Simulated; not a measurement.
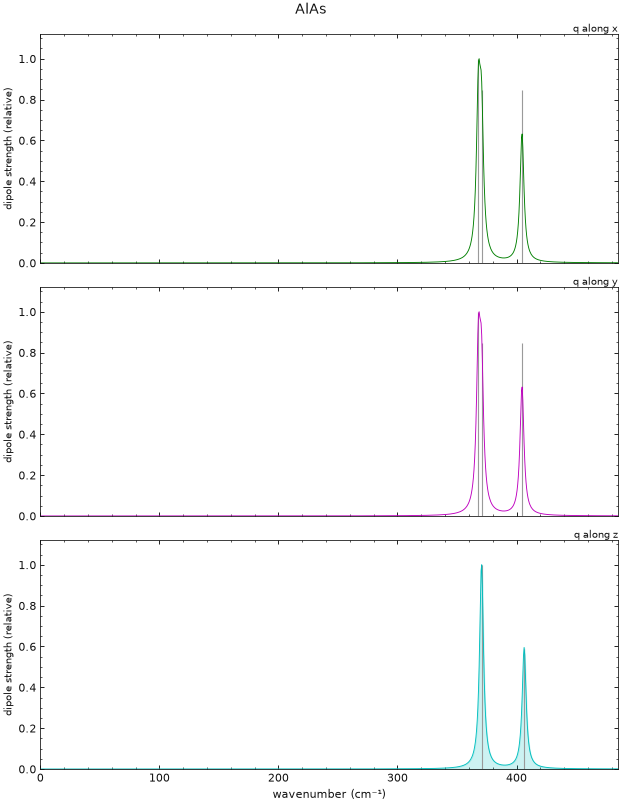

The figure shows the polar optical modes, transverse and longitudinal, for each direction of approach to the zone centre for AlAs, space group P6_3mc (No. 186). Lines are broadened by Lorentzians of 4 cm⁻¹ full width; each panel is scaled to its strongest line.

The given structure:
```xyz
4
Lattice="3.9544 0.0000 0.0000 -1.9772 3.4246 0.0000 0.0000 0.0000 6.5046" Properties=species:S:1:pos:R:3 pbc="T T T"
Al    0.0000    2.2831    0.0059
Al    1.9772    1.1415    3.2581
As    0.0000    2.2831    2.4399
As    1.9772    1.1415    5.6922
```

Calculation: optical phonons of an insulator on the approach to the zone centre along x, y and z with the field of polar modes, imaginary frequencies are negative; plane waves with PAW datasets. Level: PBE, no spin polarisation.

- wave cutoff: 420 eV
- k mesh: 12×12×4
- occupations: fixed
- pressure: 5 GPa

Where do the polar lines stronger than 2 % of the strongest lie for each direction?

Answer. Along x the polar lines lie at 368.0, 370.6, 404.6 cm⁻¹; along y the polar lines lie at 368.0, 370.6, 404.6 cm⁻¹; along z the polar lines lie at 370.6, 406.4 cm⁻¹.

Note: response not fully shown to be converged on the k mesh.

The computed values:

```
at  frequency (cm⁻¹)  degeneracy  dipole strength ((D/Å)²/amu)
 x              62.9           2                             0
 x             216.7           1                             0
 x             361.8           2                             0
 x             368.0           1                          11.6
 x             370.6           1                          9.81
 x             376.7           1                             0
 x             404.6           1                          9.81
 y              62.9           2                             0
 y             216.7           1                             0
 y             361.8           2                             0
 y             368.0           1                          11.6
 y             370.6           1                          9.81
 y             376.7           1                             0
 y             404.6           1                          9.81
 z              62.9           2                             0
 z             216.7           1                             0
 z             361.8           2                             0
 z             370.6           2                          19.6
 z             376.7           1                             0
 z             406.4           1                          11.6
```

Cost: the PBE phonon run behind this took 6.7 min on one thread of Arm Neoverse V1, with a peak memory of 1.6 GiB. Command: `dft run input.yaml --threads 1 --pin off --max-ram 3072MiB --backend cpu --events-out ev --progress --plain --runs-dir out`. The host was shared, so the time is rough. The program was a development build.
